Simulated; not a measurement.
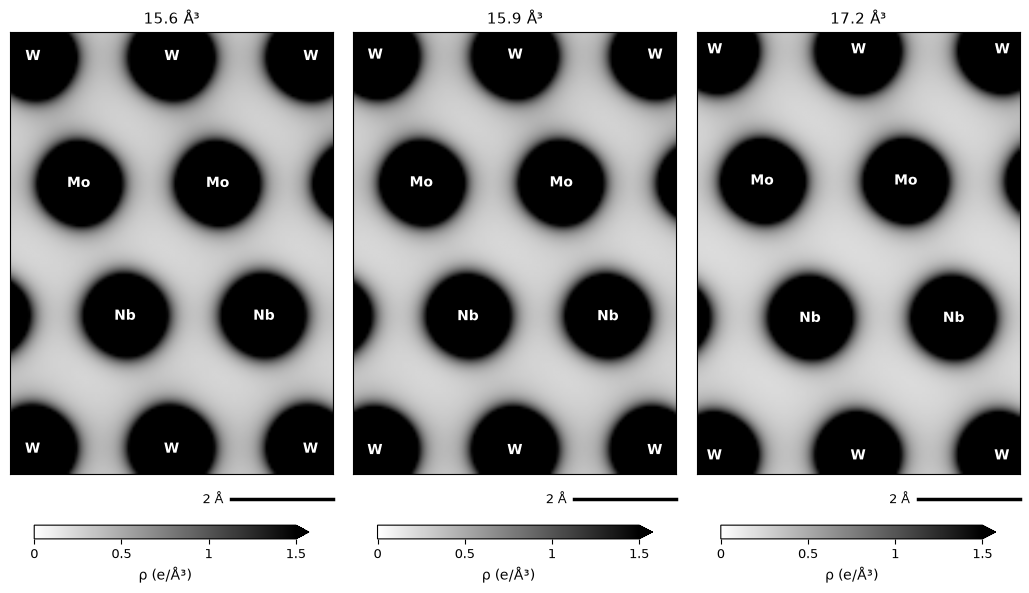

NbMoW. The valence pseudo-density of cells scaled evenly to different volumes (given per atom above each panel), on the (011̄) plane of each (indices in the axes of the cell below), at one length scale and on one colour scale.

A structure from a database of computed crystals, not necessarily the ambient phase.

Level of theory: Kohn-Sham DFT of a periodic cell, PBEsol, built-in PAW.

The density is the valence pseudo-density of a PAW calculation; it isn't the true density close to the nuclei.

The largest cell:

```cif
data_structure
_symmetry_space_group_name_H-M 'P 1'
_symmetry_Int_Tables_number 1
_cell_length_a 2.8189
_cell_length_b 7.0867
_cell_length_c 2.8189
_cell_angle_alpha 82.400
_cell_angle_beta 70.425
_cell_angle_gamma 97.600
_cell_volume 51.64
loop_
_atom_site_label
_atom_site_type_symbol
_atom_site_fract_x
_atom_site_fract_y
_atom_site_fract_z
_atom_site_occupancy
W1 W 0.66307 0.32614 0.33693 1
Mo1 Mo 0.00325 0.00650 0.99675 1
Nb1 Nb 0.33368 0.66736 0.66632 1
```

| volume (Å³/atom) | Mo–W contact in the plane (Å) | ρ at its midpoint (e/Å³) | pressure (GPa) | 
| --- | --- | --- | --- |
| 15.56 | 2.648 | 0.461 | 9.3 | 
| 15.89 | 2.667 | 0.448 | 3.2 | 
| 16.55 | 2.704 | ? | ? | 
| 17.21 | 2.739 | 0.401 | −15.5 | 

**Estimate the missing row, and compare with the calculation.**

Over the known rows ln ρ falls by 1.53 per Å of Mo–W distance (a least-squares line), which gives 0.423 e/Å³ at 2.704 Å; the calculation gives 0.424 e/Å³. For the pressure, a straight line in volume between the neighbouring rows gives −6.1 GPa; the calculation gives −7.1, lower because pressure rises ever faster on compression.

Timing: 4 timed runs behind this (PBEsol single point; inputs of 3 atoms) took 13 to 14 s of wall time each, on one thread of Intel Xeon at 2.3 GHz. Launch command: `dft run input.yaml --threads 1 --pin off --max-ram 3584MiB --backend cpu --events-out ev --progress --plain --runs-dir out`. The hosts were shared with other jobs. The program was a development build.
